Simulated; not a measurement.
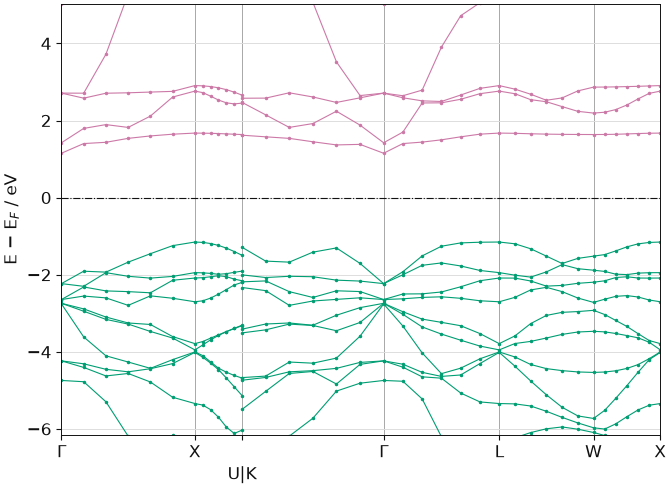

Band structure. Energies are counted from the Fermi level. The path has few k points, so lines between them are rough.

Which system does the plot belong to?
A. CoO, space group Fm-3m (No. 225), 4 atoms in the cell, CoO type; PBE+U
B. Cu2GeTe3, space group Imm2 (No. 44), 6 atoms in the cell, Cu2GeTe3 type; PBE+SOC
C. Hf2CN, space group R-3m (No. 166), 4 atoms in the cell, Hf2CN type; PBE+SOC

Answer. A. The bands leave a gap. The gap along this path is 2.30 eV and indirect, from the valence-band top at X to the conduction-band bottom at Γ; the smallest direct gap is 2.67 eV, between K and Γ. The top valence level at X is a single band, not degenerate (spin aside). The top valence band spans 1.1 eV and the lowest conduction band 0.5 eV. A face-centred cubic lattice: the path Γ–X–U|K–Γ–L–W–X runs through the special points of its Brillouin zone.

DFT PBE+U, scalar-relativistic, plane waves, PAW, Ueff = 3.3 eV on Co d, spin-polarised, 10×10×10 k mesh, Gaussian smearing of 0.05 eV.

Gaps of Fe, Co and Ni magnets come out somewhat low on these PAW datasets. The cell is at 6 GPa in this functional.

Cost: 3 timed runs behind this (inputs of 4 to 6 atoms) took 92 s to 9.3 min of wall time each, on 4 to 8 threads of Arm Neoverse V1. Launch command of the longest: `dft run input.yaml --threads 4 --pin off --max-ram 9216MiB --backend cpu --events-out ev --progress --plain --runs-dir out`. The hosts were shared with other jobs. The program was a development build.
